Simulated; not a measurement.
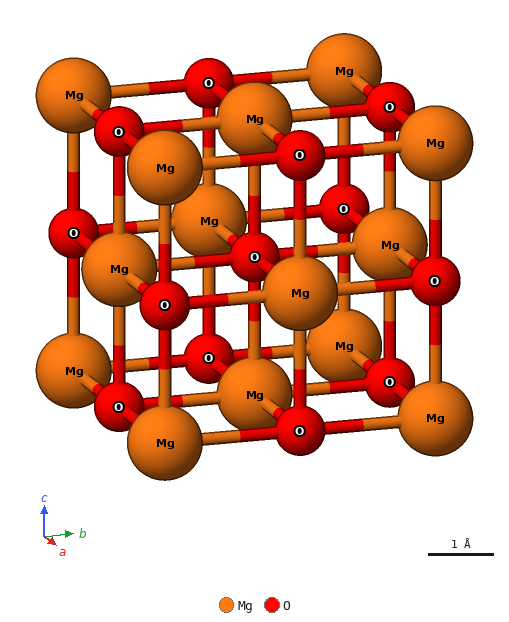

*The structure as given in the input (ball-and-stick view of the cell 4 times as large as that of the calculation, set on its symmetry axes, seen slightly off an axis).*

Near neighbours in the crystal (not all of them lie inside the picture): Mg has 6 O at 2.20 Å; O has 6 Mg at 2.20 Å.

## Band-structure calculation, with input and output: MgO

MgO (Fm-3m, 2 atoms in the cell), computed with DFT, r2SCAN, plane waves, PAW, no spin polarisation.

The structure derives from an entry of the Crystallography Open Database. The geometry comes from this level: r2SCAN (a point of a series of strains). It belongs to a series of runs on one base structure; here: hydrostatic strain +4.7%.

Input:
```yaml
crystal:
  lattice:
    - [0.0, 2.200759706, 2.200759706]
    - [2.200759706, 0.0, 2.200759706]
    - [2.200759706, 2.200759706, 0.0]
  atoms:
    - { symbol: Mg, position: [0.0, 0.0, 0.0] }
    - { symbol: O, position: [0.5, 0.5, 0.5] }
kpoints:
  mp_grid: { grid: [10, 10, 10] }
  band_path:
    path:
      - [0.0, 0.0, 0.0]
      - [0.5, 0.0, 0.5]
      - [0.625, 0.25, 0.625]
      - [0.375, 0.375, 0.75]
      - [0.5, 0.5, 0.5]
      - [0.5, 0.25, 0.75]
    npoints: 1
hamiltonian:
  xc: r2scan
scf:
  occupations: { method: fixed }
  n_extra_bands: 4
output:
  forces: true
  stress: true
  eigenvalues: true
  write_density: true
  write_potential: true
  elf: true
  volumetric_format: npy
```

Launched with:
```bash
dft run input.yaml --threads 4 --pin off --max-ram 5529MiB --backend cpu --events-out ev --progress --plain --runs-dir out
```

What the program printed:
```
scf.n_extra_bands = 4 over 8 filled bands (N_el = 16.0): the run solves 12 bands
Engine: dft, aarch64-unknown-linux-gnu
Pseudopotentials: kind: paw
Pseudopotential: Mg, paw, valence charge 10, recommended cutoff 500 eV (meta_gga), Mg.paw
Pseudopotential: O, paw, valence charge 6, recommended cutoff 500 eV (meta_gga), O.paw
Functional definition: r2SCAN
  parameter k0 = 0.174
  parameter k1 = 0.065
  parameter a1 = 4.9479
  exchange = r2scan_x(k0 = k0, k1 = k1, a1 = a1)
  correlation = r2scan_c
Crystal: 2 atoms, lattice volume = 21.318 Å³
Basis set: ecut = 500 eV, 537 PW (Γ), exchange–correlation on 96×96×96 points (64 copies of the dense FFT grid, shifted against one another)
Bands: 12, of which v1, the nominal top of the filled ones, is band 8 counted from 1 (7 counted from 0)
Symmetry: 48 space group operations
Space group: Fm-3m (ITA 225), of the structure as read, at distance tolerance 2.8e-5 Å
k-points: 47 of 1000
Non-local potential: Mg, projectors of the file, l = 0: 3, l = 1: 2, l = 2: 1
Non-local potential: O, projectors of the file, l = 0: 2, l = 1: 2, l = 2: 1
PAW form: soft (Blöchl's): semilocal exchange-correlation on the pseudo side does not see the compensation charge
PAW frozen core: Mg, regenerated for the run's functional (the file was generated under x = pbe(κ = 0.804, μ = 0.2195149727645171), c = pbe(β = 0.06672455060314922))
PAW frozen core: O, regenerated for the run's functional (the file was generated under x = pbe(κ = 0.804, μ = 0.2195149727645171), c = pbe(β = 0.06672455060314922))
PAW one-centre angular grid: Mg, 302 points (default); XC on 224 Gauss nodes
PAW one-centre angular grid: O, 302 points (default); XC on 160 Gauss nodes
Initial density: superposition of atomic densities (neutral atoms: chi_scale 0, normalization atom), corrected by the library's trained network
Initial wavefunctions: pseudopotential atomic-orbital guess
Functional: x = r2scan, c = r2scan; τ floored in thin density (d = 2e-4 eV/Å³)
SCF iter   1: F=—  HF=-2498.103257 eV  |F-HF|=—  |Δ(HF+E_count)|=         —  Δρ=1.02e-2  dr2=1.56e-2  dr2_τ=5.34e-2  ethr=1.77e-3  ⟨swp⟩=4.5  Hψ=2975  notcnv=0  defer=73
preconditioner: auto → none  [insulator: Δε(μ)=4.369 eV  Ē_g=18.508 eV  n_scr=8 (ndim 8)  ℏωp=22.7 eV  f_vac=0.000  ε∞_Penn≈2.5]
SCF iter   2: F=—  HF=-2498.168881 eV  |F-HF|=—  |Δ(HF+E_count)|=   6.56e-2  Δρ=5.18e-3  dr2=1.89e-3  dr2_τ=4.93e-4  ethr=9.76e-5  ⟨swp⟩=2.4  Hψ=1390  notcnv=0  defer=89
SCF iter   3: F=—  HF=-2498.168972 eV  |F-HF|=—  |Δ(HF+E_count)|=   9.03e-5  Δρ=1.47e-3  dr2=4.49e-4  dr2_τ=4.84e-5  ethr=1.18e-5  ⟨swp⟩=2.9  Hψ=1025  notcnv=0  defer=92
SCF iter   4: F=—  HF=-2498.168908 eV  |F-HF|=—  |Δ(HF+E_count)|=   6.33e-5  Δρ=6.37e-4  dr2=5.13e-5  dr2_τ=7.35e-6  ethr=2.80e-6  ⟨swp⟩=2.0  Hψ=825  notcnv=0  defer=92
SCF iter   5: F=—  HF=-2498.168896 eV  |F-HF|=—  |Δ(HF+E_count)|=   1.25e-5  Δρ=6.33e-5  dr2=3.72e-7  dr2_τ=6.37e-8  ethr=3.21e-7  ⟨swp⟩=2.1  Hψ=703  notcnv=0  defer=16
SCF iter   6: F=-2498.168896 eV  HF=-2498.168896 eV  |F-HF|=2.38e-10  |Δ(HF+E_count)|=   1.93e-7  Δρ=6.74e-6  dr2=2.64e-9  dr2_τ=9.87e-10  ethr=6.25e-10  ⟨swp⟩=9.8  Hψ=3923  notcnv=0
SCF 1 converged in 6 iterations: F = -2498.168896 eV  dr2 = 2.64e-9
  greatest PAW one-centre occupation: 1.000 electrons in one spin orbital (limit 2), on the Mg atom at site 0 (counted from 0), in its partial waves of l = 0
```

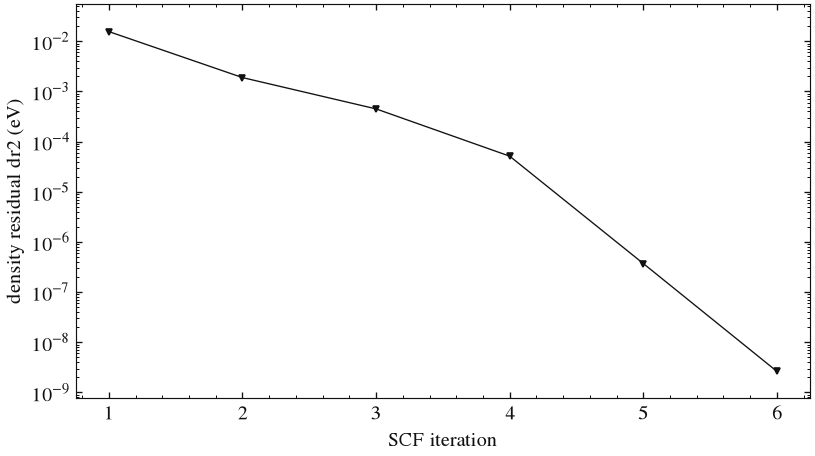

*Convergence of the self-consistent field: density residual dr2 against the SCF iteration.*

The residual falls at every step.

```
NSCF: frozen V_eff on 6 k-points
SCF converged after 6 iterations
Free energy (F): -2498.168896 eV
Harris-Foulkes:  -2498.168896 eV  (|F-HF|=2.38e-10)
Internal energy: -2498.168896 eV  (E = F + TS)
E sigma→0 (E₀):  -2498.168896 eV
Fermi energy:    6.212630 eV
--- Per-component energies (eV) ---
  E_band       = -338.448244
  E_kinetic    = 252.938859
  E_local      = -1686.986956  (includes V_loc(G=0)·N_el)
  E_nonlocal   = 142.333326
  E_hartree    = 585.666252
  E_xc         = -102.003482
  E_vxc        = -147.438684  (∫ρ·V_xc dr)
  E_paw        = -456.192157  (= ΣΔE_a)
  E_vpaw       = -80.350741  (= ΣTr[D̂ρ^β])
  E_aug_tail   = 0.001067  (compensation charges beyond the density's cutoff)
  E_vtau       = 9.723060  (kinetic-family band-sum trace: ∫τ·v_τ [+ j·A + Jᵃ·Aᵃ] dr)
  E_ewald      = -1233.867657
  E_core_change = -0.058149  (= ΣΔE_core)
  E_smearing   = -0.000000  (= −TS)
  E_closure    = -0.000000  (closes the sum)
  Σ components = -2498.168896   (vs F -2498.168896, Δ=0.00e0)
--- Forces (eV/Å), atoms counted from 1 ---
  atom   1  Mg    -0.00000000     0.00000000     0.00000000
  atom   2  O      0.00000000    -0.00000000    -0.00000000
  max |Σ_I F_I| component: 3.10e-29 eV/Å
--- Stress (GPa, compression-positive) ---
      -17.316980       0.000000      -0.000000
        0.000000     -17.316980       0.000000
        0.000000      -0.000000     -17.316980
  P = ⅓ Tr σ = -17.3170 GPa (-173.170 kbar)
--- Band table (eV; the first three rows and the last of 47) ---
  k-point 0: bands = ["-69.2376", "-34.3239", "-34.3239", "-34.3239", "-11.3726", "6.2126", "6.2126", "6.2126", "10.6109", "22.2543", "22.2543", "22.2543"]
  k-point 1: bands = ["-69.2372", "-34.3286", "-34.3244", "-34.3244", "-11.2891", "5.6187", "6.1574", "6.1574", "11.2272", "21.0486", "22.4583", "22.4583"]
  k-point 2: bands = ["-69.2362", "-34.3409", "-34.3257", "-34.3257", "-11.0625", "4.4366", "6.0169", "6.0169", "12.4370", "19.5101", "22.8192", "22.8192"]
  k-point 46: bands = ["-69.2322", "-34.3566", "-34.3490", "-34.3415", "-10.1804", "3.3186", "4.0274", "4.7043", "17.4932", "17.7084", "18.3965", "21.5762"]
```

File bands.tsv:
```
# k_distance	band_0	band_1	band_2	band_3	band_4	band_5	band_6	band_7	band_8	band_9	band_10	band_11
# fermi_ev = 6.212630
# lock_threshold_ev = 1e-6
# [0, 0, 0] at k_distance = 0.000000
# [0.5, 0, 0.5] at k_distance = 1.427504
# [0.625, 0.25, 0.625] at k_distance = 1.932202
# [0.375, 0.375, 0.75] at k_distance = 2.806366
# [0.5, 0.5, 0.5] at k_distance = 3.680530
# [0.5, 0.25, 0.75] at k_distance = 4.689928
# levels_relative_to = fermi_ev
# free_energy_ev = -2498.168896
# largest_residual_norms_ev = 2.645e-4 4.200e-4 4.842e-4 6.230e-4 1.288e-3 5.804e-4 8.014e-4 7.315e-4 4.118e-4 6.975e-4 9.317e-4 1.217e-3
0.000000	-75.450190	-40.536575	-40.536575	-40.536575	-17.585252	0.000000	0.000000	0.000000	4.398302	16.041665	16.041665	16.041665
1.427504	-75.444812	-40.577738	-40.553116	-40.553116	-16.429784	-3.561606	-1.189944	-1.189944	9.711200	9.820918	12.885126	18.406319
1.932202	-75.444941	-40.570663	-40.563629	-40.549104	-16.415522	-3.031266	-2.353945	-0.993373	10.354937	11.483065	12.445827	17.666726
2.806366	-75.444941	-40.570663	-40.563629	-40.549104	-16.415522	-3.031266	-2.353945	-0.993373	10.354937	11.483065	12.445827	17.666726
3.680530	-75.446163	-40.585242	-40.541622	-40.541622	-16.611574	-4.048520	-0.539222	-0.539222	7.975435	12.290203	16.127600	16.127600
4.689928	-75.444804	-40.565388	-40.565388	-40.554193	-16.389067	-2.555721	-2.555721	-1.540331	11.772064	11.772064	11.812053	14.957680
```

File rho_z.tsv:
```
# z_ang	rho[e/angstrom^3]
# format = dft-planar-average/11
# lattice	0.000000000	2.200759706	2.200759706
# lattice	2.200759706	0.000000000	2.200759706
# lattice	2.200759706	2.200759706	0.000000000
# sites	2
# site	12	0.000000000	0.000000000	0.000000000
# site	8	2.200759706	2.200759706	2.200759706
0.000000	1.601505e0
0.129681	1.478517e0
0.259362	1.166259e0
0.389043	7.986091e-1
0.518724	5.064710e-1
0.648405	3.529343e-1
0.778086	3.277808e-1
0.907767	3.900672e-1
1.037448	5.031050e-1
1.167129	6.367977e-1
1.296810	7.605552e-1
1.426491	8.462962e-1
1.556172	8.765978e-1
1.685853	8.462962e-1
1.815534	7.605552e-1
1.945215	6.367977e-1
2.074896	5.031050e-1
2.204577	3.900672e-1
2.334258	3.277808e-1
2.463939	3.529343e-1
2.593620	5.064710e-1
2.723301	7.986091e-1
2.852982	1.166259e0
2.982663	1.478517e0
```

File v_z.tsv:
```
# z_ang	v_es[eV]	v_tot[eV]
# format = dft-planar-average/11
# xc	r2scan
# density_cutoff_ev	2000
# datasets	Mg=:simpson_from_first_knot:soft:shift=0	O=:simpson_from_first_knot:soft:shift=0
# lattice	0.000000000	2.200759706	2.200759706
# lattice	2.200759706	0.000000000	2.200759706
# lattice	2.200759706	2.200759706	0.000000000
# sites	2
# site	12	0.000000000	0.000000000	0.000000000
# site	8	2.200759706	2.200759706	2.200759706
0.000000	-3.020069e0	-1.200190e1
0.129681	-2.579982e0	-1.168069e1
0.259362	-1.339388e0	-1.066324e1
0.389043	4.706764e-1	-8.971803e0
0.518724	2.525656e0	-7.001445e0
0.648405	4.419323e0	-5.330009e0
0.778086	5.448254e0	-4.652688e0
0.907767	5.490081e0	-5.135043e0
1.037448	5.049117e0	-6.239177e0
1.167129	4.453356e0	-7.411179e0
1.296810	3.862724e0	-8.384815e0
1.426491	3.426151e0	-9.002605e0
1.556172	3.267943e0	-9.196653e0
1.685853	3.426151e0	-9.002605e0
1.815534	3.862724e0	-8.384815e0
1.945215	4.453356e0	-7.411179e0
2.074896	5.049117e0	-6.239177e0
2.204577	5.490081e0	-5.135043e0
2.334258	5.448254e0	-4.652688e0
2.463939	4.419323e0	-5.330009e0
2.593620	2.525656e0	-7.001445e0
2.723301	4.706764e-1	-8.971803e0
2.852982	-1.339388e0	-1.066324e1
2.982663	-2.579982e0	-1.168069e1
```

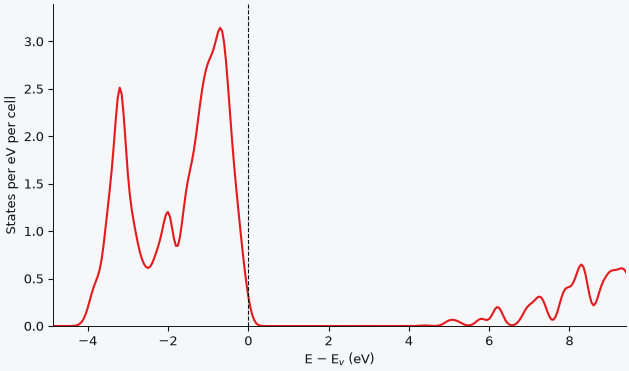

*Density of states (the curve is built from the levels of the k mesh with Gaussians 0.3 eV wide, which also blur the band edges), with energies from the valence-band top.*

There is a gap of 4.40 eV on the k-point mesh. Small ripples come from the finite k-point mesh.

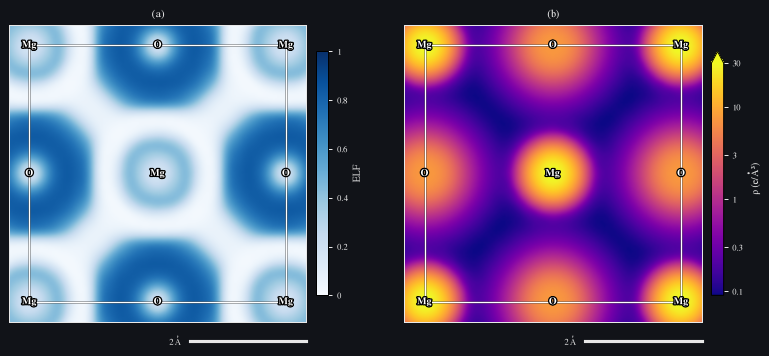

*(a) electron localisation function; (b) valence pseudo-density on the (100) plane of the conventional cell.*

The plane passes through Mg and O nuclei. Mg–O (2.20 Å): ρ at the midpoint is about 0.28 e/Å³; the ELF is about 0.35 at the midpoint (a closed-shell, largely ionic contact). Away from the nuclei the density in this plane falls to 0.09 e/Å³ at its lowest. The plotted fields are those of the smooth pseudo-waves, so they aren't physical inside the PAW spheres.

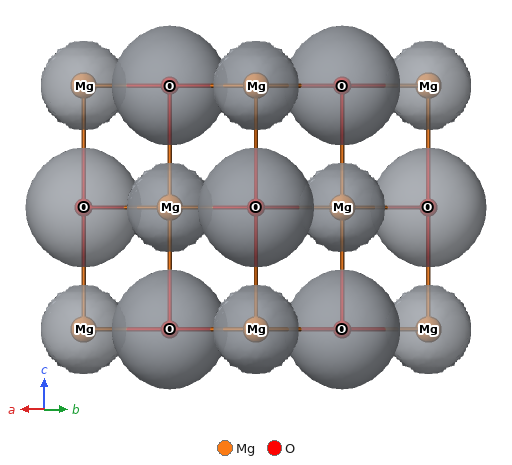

*Isosurface of the valence charge density (pseudo) at 0.3 e/Å³ (grey), seen along [110]. Sticks mark near contacts. The outline is the cell set on symmetry axes.*

At this value the density breaks into separate islands; it holds about 90 % of the electrons treated as valence (semicore included). It is pinched off along the Mg–O (2.20 Å) contacts. On the grid the lowest density along these lines, outside the cores, is 0.23 e/Å³ (Mg–O, 2.20 Å).

Summary:

```csv
quantity,value
outcome,converged
space group (tolerance 0.01 Å),Fm-3m (225)
electrons treated,16
free energy,−2498.1689 eV
Fermi energy,6.213 eV
gap on the k-point mesh,4.40 eV
pressure,−17.32 GPa
largest force (length of the vector),under 0.001 eV/Å
hardware,"4 threads of Arm Neoverse V1, 24 GiB of memory available, shared host"
wall time,0.89 s (CPU time 2.8 s)
peak memory,0.33 GiB
```

The cell is under a tension of 17.3 GPa at this level, so it is not at its volume of zero pressure.
